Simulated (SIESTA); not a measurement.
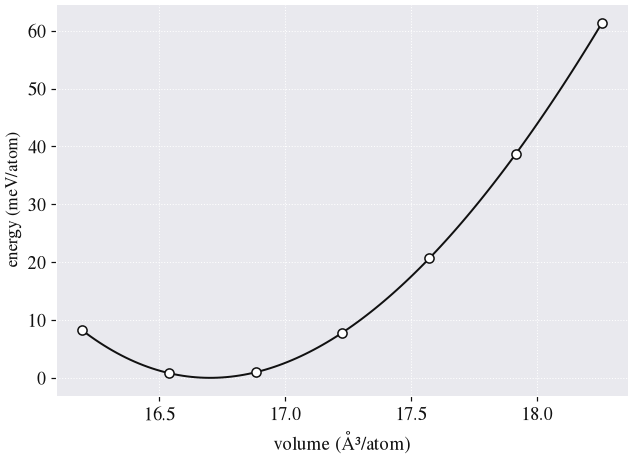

The plot gives the computed energy against volume for TiAu, space group Pm-3m (No. 221).

Structure:
```cif
data_structure
_symmetry_space_group_name_H-M 'P 1'
_symmetry_Int_Tables_number 1
_cell_length_a 3.2540
_cell_length_b 3.2540
_cell_length_c 3.2540
_cell_angle_alpha 90.000
_cell_angle_beta 90.000
_cell_angle_gamma 90.000
_cell_volume 34.46
loop_
_atom_site_label
_atom_site_type_symbol
_atom_site_fract_x
_atom_site_fract_y
_atom_site_fract_z
_atom_site_occupancy
Au1 Au 0.00000 0.00000 0.00000 1
Ti1 Ti 0.50000 0.50000 0.50000 1
```

Method: DFT in numerical atomic orbitals with pseudopotentials, no spin polarisation; energies at scaled volumes of the given cell, shape and fractions fixed, counted from the fit's minimum, third-order Birch-Murnaghan fit (SIESTA 5.4.2). Level: PBEsol.

```
         setting                                                                     value
          k mesh                                                                     8×8×8
     occupations                                                               Fermi–Dirac
  smearing width                                                                   0.05 eV
      potentials  PseudoDojo 0.4 standard, converted to PSML, two zetas on semicore shells
program settings                                             basis DZP, mesh cutoff 800 Ry
```

This calculation gives: equilibrium volume 16.70 Å³/atom and bulk modulus 161 GPa.

Now Au is replaced by Pd on all its sites, which gives TiPd in the same structure. What happens?

The equilibrium volume falls from 16.70 to 15.40 Å³/atom (−7.8 %) and the bulk modulus rises from 161 to 176 GPa (+9.3 %).

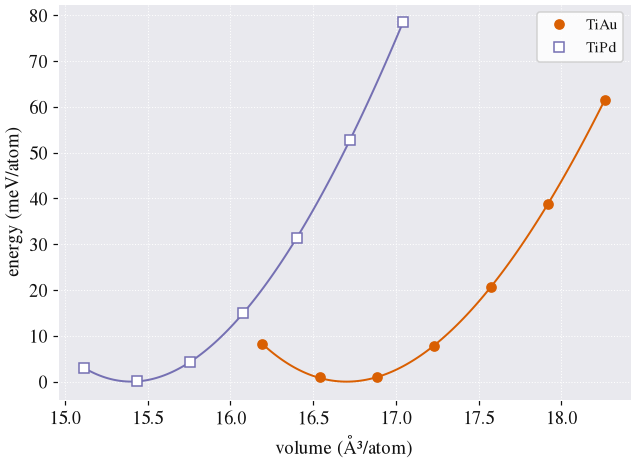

The two results together.

For TiAu, limits of the calculation: mulliken charges of long orbitals; short basis over semicore shells; spin-orbit coupling left out, heavy elements.

For TiPd, limits of the calculation: mulliken charges of long orbitals.

V0 and the bulk modulus come from third-order Birch–Murnaghan fits.

Two timed runs behind this (PBEsol equation of state; inputs of 2 atoms) needed 8.5 min of wall time each, on one thread of Arm Neoverse V1 or Arm Neoverse V2. The hosts were shared with other jobs, which can slow a run.
